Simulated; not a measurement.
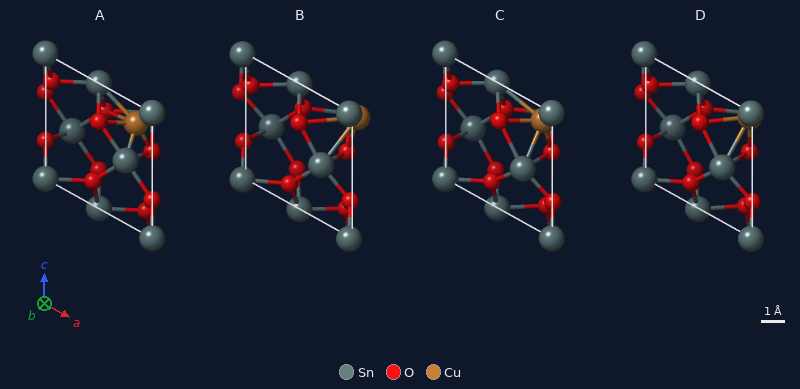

4 geometries from one relaxation of a defect cell of composition CuSn$_{4}$O$_{8}$ (cell charge +1), in shuffled order. The picture is a ball-and-stick view of the cell of the calculation, seen along the b axis.

Case: Cu interstitial, charge +1, atoms relaxed.

All numbers below come from DFT PBE, scalar-relativistic, plane waves, PAW. Settings: plane-wave cutoff 420 eV; k-point mesh 3 × 3 × 3; occupations gaussian; smearing width 0.02 eV; no spin polarisation; atoms relaxed in a fixed cell; force threshold 0.02 eV/Å; at most 60 steps.

Order the frames from highest to lowest energy.

Answer. A, C, D, B. They are steps 0, 3, 5, 9, at +6.116 eV per cell of the calculation, +0.874 eV per cell of the calculation, +0.204 eV per cell of the calculation relative to the last. The energy falls by 6.116 eV per cell of the calculation in 9 geometry steps. Largest force component: 17 eV/Å at the start, 0.005 eV/Å at the end. The largest move is that of the Cu atom, 1.09 Å roughly along [3 1 2]. By element the largest moves are Cu 1.09 Å, Sn 0.27 Å, O 0.23 Å. The cell doesn't change. Some distances before and after: Cu–O 3.227 → 2.149 Å, Cu–O 2.517 → 3.526 Å, Cu–Sn 1.870 → 2.663 Å, Cu–O 1.869 → 2.627 Å. Among the angles between lasting bonds that change: Sn–Cu–O 171.6° → 121.1°, O–Cu–O 115.3° → 157.9°, Sn–O–Cu 150.0° → 114.0°.

Limits of the set-up: the periodic images lie only 5.8 Å apart, so the values are limited by the cell's size; the cell is charged, on a uniform background, and energies carry no finite-size correction.

Cost: the PBE relaxation behind this (13 atoms in its input) took 90 s of wall time on 4 threads of Arm Neoverse V1, with a peak memory of 0.64 GiB. Launch command: `dft run input.yaml --threads 4 --pin off --max-ram 10240MiB --backend cpu --events-out ev --progress --plain --runs-dir out`. The host was shared, so the time is rough. The program was a development build.
